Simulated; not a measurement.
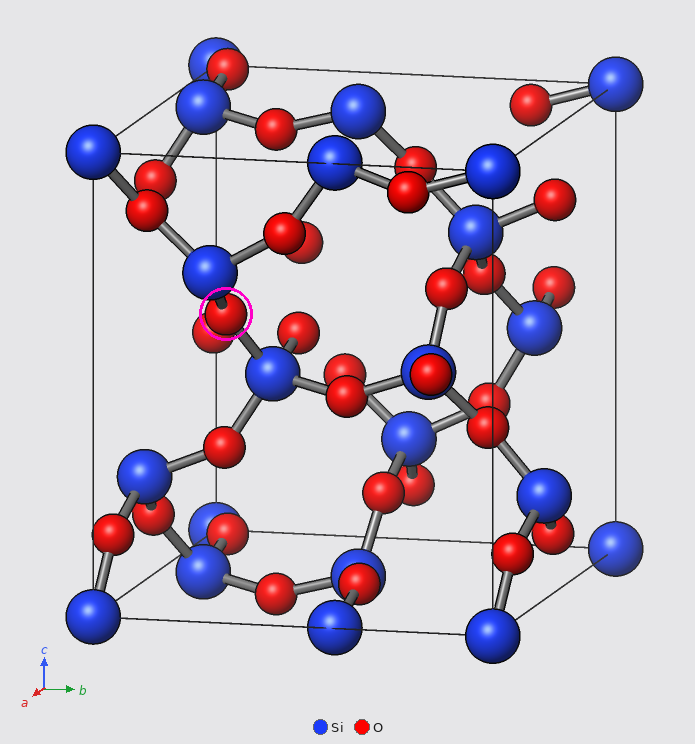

The image is a ball-and-stick drawing of a crystal, viewed slightly off an axis. The lines enclose the simulation cell; boundary atoms appear with their images.

Cell dimensions are a = 7.452 Å, b = 7.452 Å, c = 8.692 Å, α = 90.00°, β = 90.00°, γ = 95.34°.

Connected in the drawing: O–Si up to 2.05 Å (cut-off distances).

The composition is Si11O24.

> Describe the coordination of Si.

Each Si has four O in a tetrahedral arrangement at about 1.6 to 1.7 Å.

> What element is marked by the ring, and how is it coordinated?

It is an oxygen atom, bonded to two Si in a bent arrangement at about 1.6 Å.

> Describe the bonded network.

The bonds build a three-dimensional framework.

Starting structure: a structure listed in the Materials Project, repeated into a supercell with a point defect put in. The atoms were relaxed in a fixed cell with the program, DFT PBE, scalar-relativistic, plane waves, PAW.

Run time: the PBE relaxation behind this (35 atoms in its input) took 2 min of wall time on 4 threads of Intel Xeon 6975P-C (Granite Rapids), with a peak memory of 1.6 GiB. The host was shared, so the time is rough. The program was a development build.
